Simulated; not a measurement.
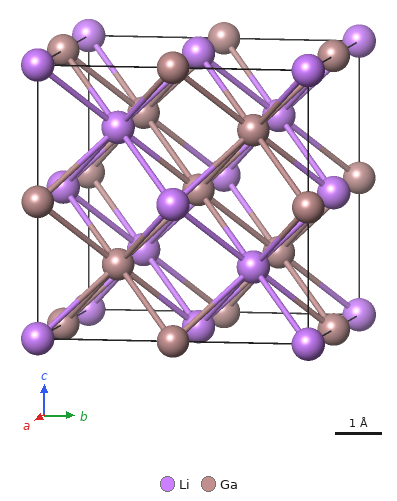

Normal modes of a crystal of LiGa at 0.98 times its rest volume, at the zone centre. Style: ball-and-stick. Shown: the conventional cell (4 times the calculation's cell), slightly off an axis. Lengths and directions refer to the drawn axes.

Level of theory: DFT LDA, scalar-relativistic, plane waves, PAW.

Input file:
```yaml
crystal:
  lattice:
    - [0.0, 3.0071942276, 3.0071942276]
    - [3.0071942276, 0.0, 3.0071942276]
    - [3.0071942276, 3.0071942276, 0.0]
  atoms:
    - { symbol: Li, position: [0.0, 0.0, 0.0] }
    - { symbol: Li, position: [0.25, 0.25, 0.25] }
    - { symbol: Ga, position: [0.5, 0.5, 0.5] }
    - { symbol: Ga, position: [0.75, 0.75, 0.75] }
basis:
  ecutwfc: 420
kpoints:
  mp_grid: { grid: [12, 12, 12] }
hamiltonian:
  xc: lda
scf:
  occupations: { method: fermi_dirac, width: 0.15 }
output:
  eigenvalues: true
phonons:
  method: dfpt
  eigenvectors: true
```

Launched with:
```bash
dft run input.yaml --threads 1 --pin off --max-ram 3072MiB --backend cpu --events-out ev --progress --plain --runs-dir out
```

The frequencies depend somewhat on the k-mesh and the smearing.

Question: Which optical modes does it have, at what frequencies, and is it stable there?

Answer: The calculation's cell holds 4 atoms, so there are 9 optical modes, in 3 levels. The optical modes span 2T₂g + T₁u. No level is unstable.

```csv
level,symmetry,frequency (cm⁻¹),activity
1,T₂g,188,Raman-active
2,T₁u,268,infrared-active
3,T₂g,384,Raman-active
```

The crystal is a metal, so free carriers screen the infrared response.

The modes drawn as arrows (one member of each degenerate set):

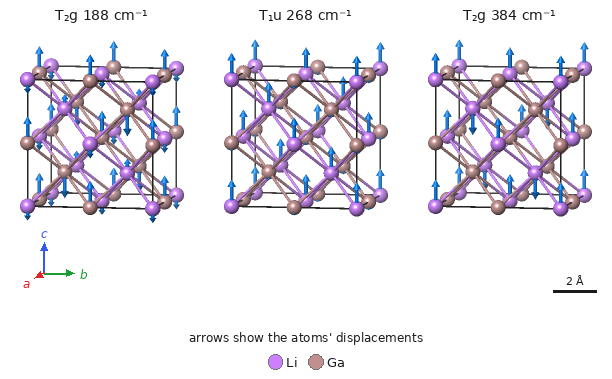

The LDA phonon run behind this took 56 s (wall time) on one thread of Arm Neoverse V2, with a peak memory of 0.88 GiB. The host was shared with other jobs. The program was a development build.
